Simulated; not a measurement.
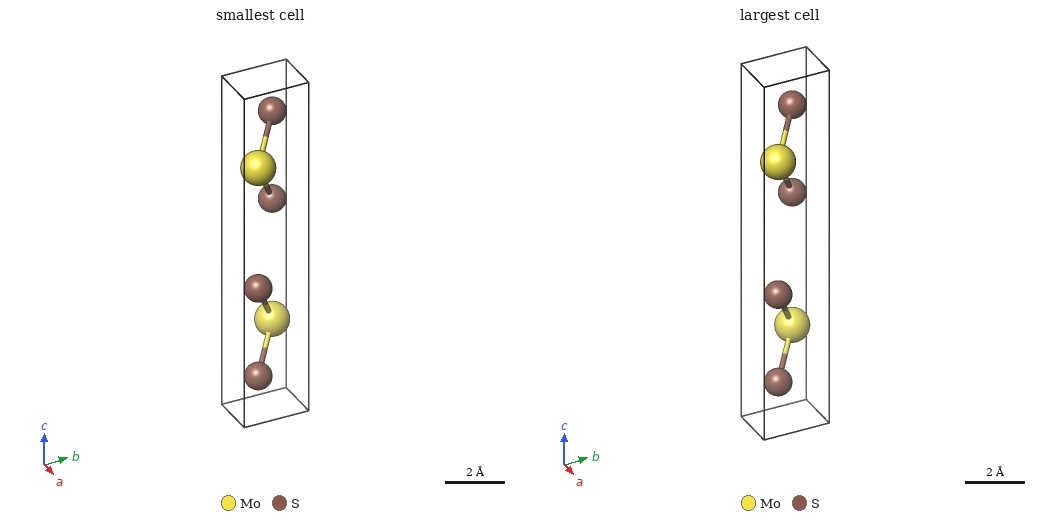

MoS2, 2H molybdenite (MoS₂) type, space group P6₃/mmc (No. 194), relaxed (cell and atoms, zero pressure) with four choices of dispersion term on top of PBEsol; the smallest and the largest of the relaxed conventional cells are drawn to one scale (sticks follow a distance rule). The start was a structure as deposited in the Crystallography Open Database.

Alike in all runs: unnamed code; functional PBEsol; potentials built-in PAW; cutoff 420 eV; k mesh 10 × 10 × 3 on the run's cell of 6 atoms; occupations fermi-dirac, width 0.05 eV; no spin polarisation; no spin-orbit coupling.

| level | volume (Å³/atom) | a (Å) | c (Å) | gap (eV) |
| --- | --- | --- | --- | --- |
| D3(BJ)-ATM | 16.51 | 3.115 | 11.793 | 0.62 |
| D3(BJ) | 16.33 | 3.109 | 11.708 | 0.57 |
| none | 17.91 | 3.141 | 12.577 | 1.02 |
| D4 | ? | ? | ? | ? |

What does D4 give?

Volume 16.78 Å³/atom; a 3.123 Å; c 11.926 Å; gap 0.70 eV. That is between D3(BJ)-ATM and none in volume.

Order the levels by the relaxed volume, smallest first.

D3(BJ) (16.33 Å³/atom), D3(BJ)-ATM (16.51 Å³/atom), D4 (16.78 Å³/atom), none (17.91 Å³/atom). Rows within a few tenths of a per cent can't be told apart.

Gaps are the least found on the k-mesh, which misses some points of high symmetry; where the band edges lie there, the true gap is smaller, at times by an eV.

Caveat: the plane-wave basis is chosen anew once the cell has moved, so the energies of steps on either side of that aren't comparable; semilocal functionals give gaps below the measured ones.

Time and hardware: 4 timed runs behind this (inputs of 6 atoms) took 16 to 20 s of wall time each, on 2 threads of Arm Neoverse V2. Of these: PBEsol cell relaxation, 16 s; PBEsol+D3(BJ) cell relaxation, 19 s; PBEsol+D4 cell relaxation, 20 s. Launch command: `dft run input.yaml --threads 2 --pin off --max-ram 5632MiB --backend cpu --events-out ev --progress --plain --runs-dir out`. The times give a sense of scale, and aren't a controlled comparison. The hosts were shared, and the program was a development build.
